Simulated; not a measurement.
A series of calculations on SrHg

## 1. Relaxation

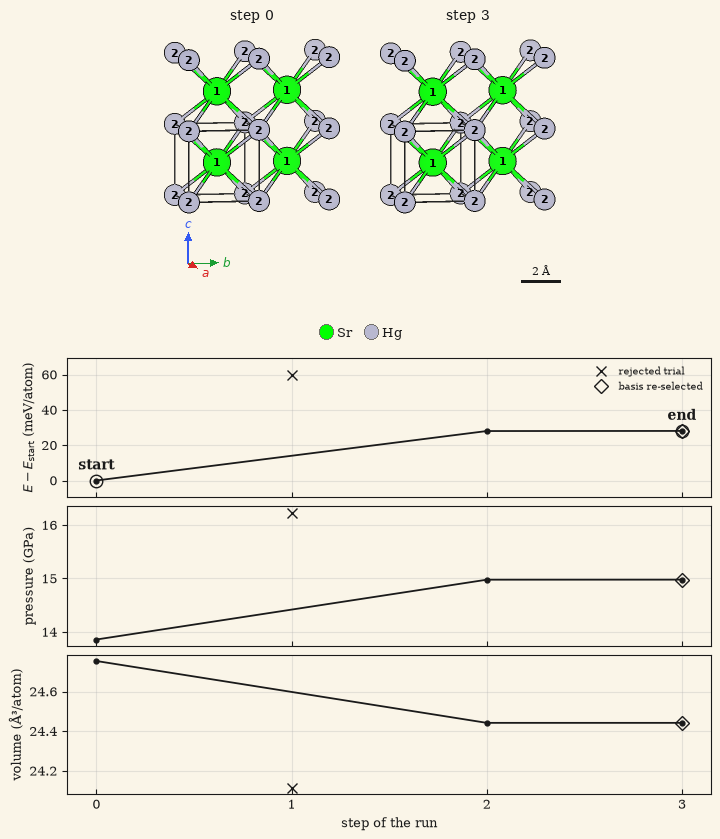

First and last geometry of a relaxation of solid SrHg (set up in Pm-3m), with the history of the run. The picture is a ball-and-stick view of the cell of the calculation, repeated 1 × 2 × 2 with one cell outlined, seen slightly off an axis.

Case: relaxed at 15 GPa.

Computed with DFT PBE, scalar-relativistic, plane waves, PAW. Set-up: plane-wave cutoff 420 eV; k-point mesh 12 × 12 × 12; occupations gaussian; smearing width 0.1 eV; target pressure 15 GPa; no spin polarisation; cell and atoms relaxed; force threshold 0.008 eV/Å; at most 50 steps.

Q: Read the history and describe the run.

A: It converged. Over 1 accepted move (3 points after the start) the energy rises by 28.1 meV per atom. With the target pressure of 15 GPa, the enthalpy E + pV changes by −1.1 meV per atom. All forces vanish by symmetry, so only the cell relaxes. Pressure: 13.86 GPa at the start and 14.98 GPa at the end. The line search rejected the trial step at point 1 of the run, counted from 0. The SCF was repeated once at an unchanged geometry on a basis and grid sized afresh for the cell, which shifted the energy by 0.1 meV per atom at most. The atoms keep their places relative to the cell (all moves are under 0.005 Å). The volume changes by −1.3 %, with a = b = c 3.672 → 3.656 Å (−0.4 %). Some distances before and after: Sr1–Hg2 3.180 → 3.167 Å. The space group stays Pm-3m (No. 221).

## 2. Relaxation

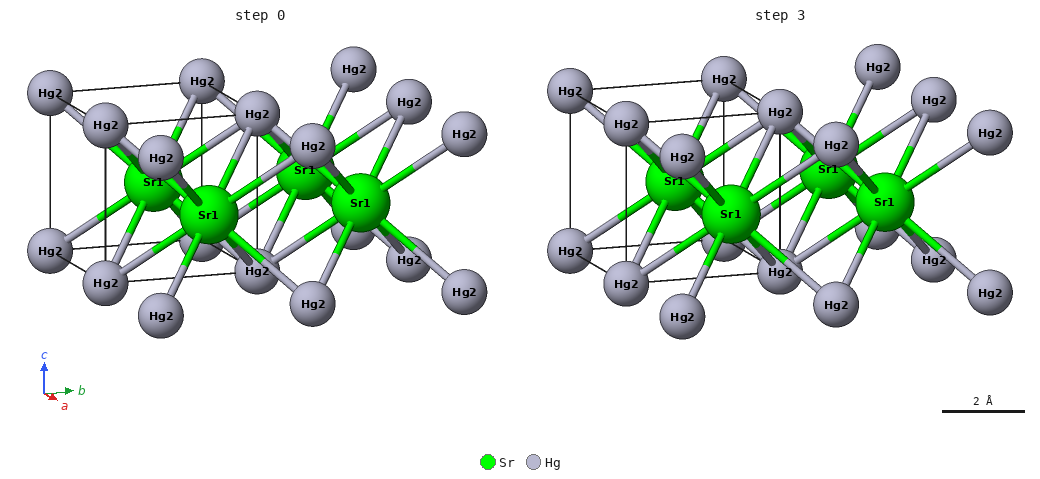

The structure of solid SrHg (set up in Pm-3m) before (left) and after (right) a relaxation, at one scale.

Style: ball-and-stick. Shown: the cell of the calculation, repeated 2 × 2 × 1 with one cell outlined, slightly off an axis.

Method: DFT PBE, scalar-relativistic, plane waves, PAW. Settings: plane-wave cutoff 420 eV; k-point mesh 10 × 10 × 10; occupations gaussian; smearing width 0.1 eV; no spin polarisation; cell and atoms relaxed; force threshold 0.005 eV/Å; at most 80 steps.

Q: What changed between the two?

A: The atoms keep their places relative to the cell (all moves are under 0.005 Å). The drawn cell changes as follows: a = b = c 3.963 → 4.016 Å (+1.3 %); the volume changes by +4.1 %. Among the contacts that change: Sr1–Hg2 3.432 → 3.478 Å. The space group stays Pm-3m (No. 221). After 2 accepted moves (3 points after the start) the energy has fallen by 9.7 meV per cell of the calculation. All forces vanish by symmetry, so only the cell relaxes. Pressure: 1.25 GPa at the start and 0.02 GPa at the end. The SCF was repeated once at an unchanged geometry on a basis and grid sized afresh for the cell, which shifted the energy by 0.3 meV per cell of the calculation at most. The run took of the order of 19 core-seconds on a shared host.

## 3. Series

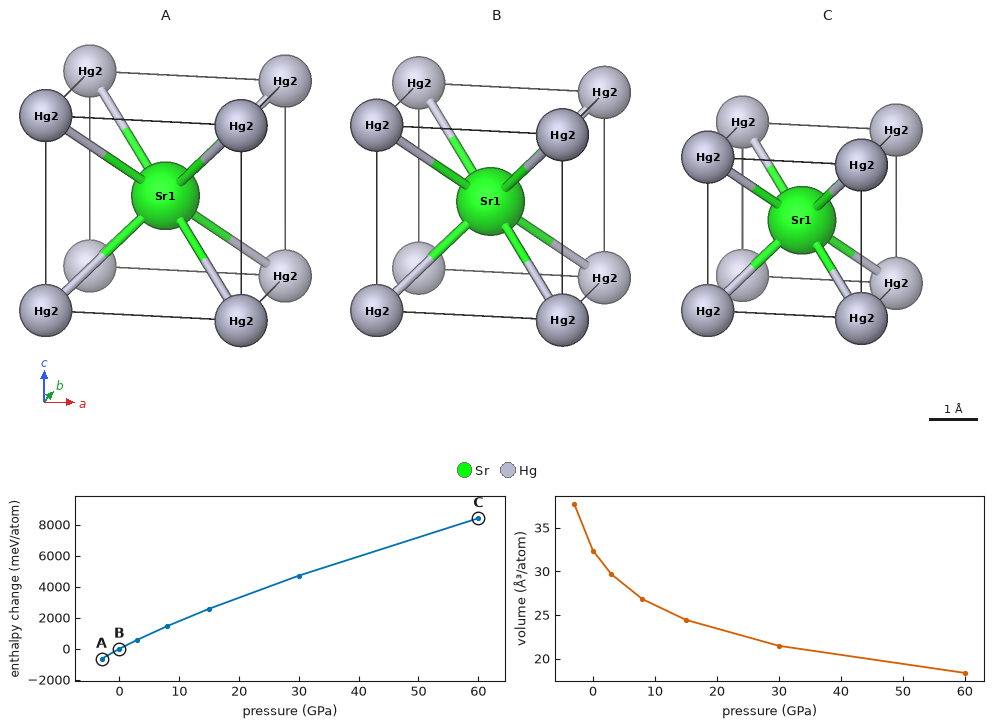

Members of a series of calculations on a crystal of SrHg (set up in Pm-3m), marked on the first curve. A ball-and-stick model of the cell of the calculation, seen slightly off an axis.

The calculation used DFT PBE, scalar-relativistic, plane waves, PAW. Set-up: plane-wave cutoff 420 eV; occupations gaussian; smearing width 0.1 eV; no spin polarisation. The k-mesh is chosen for each cell (10×10×10, 12×12×12).

> Describe the series.

The structure is relaxed at several pressures. A (pressure −3.0 GPa): enthalpy change −649 meV/atom, volume 37.70 Å³ per atom. B (pressure 0.0 GPa): enthalpy change 0.0 meV/atom, volume 32.39 Å³ per atom. C (pressure 60.0 GPa): enthalpy change 8409 meV/atom, volume 18.36 Å³ per atom. The rest compares A with C. Cell: a = b = c 4.225 → 3.324 Å (−21.3 %). Volume −51.3 %. Some distances before and after: Hg–Sr 3.659 → 2.879 Å.
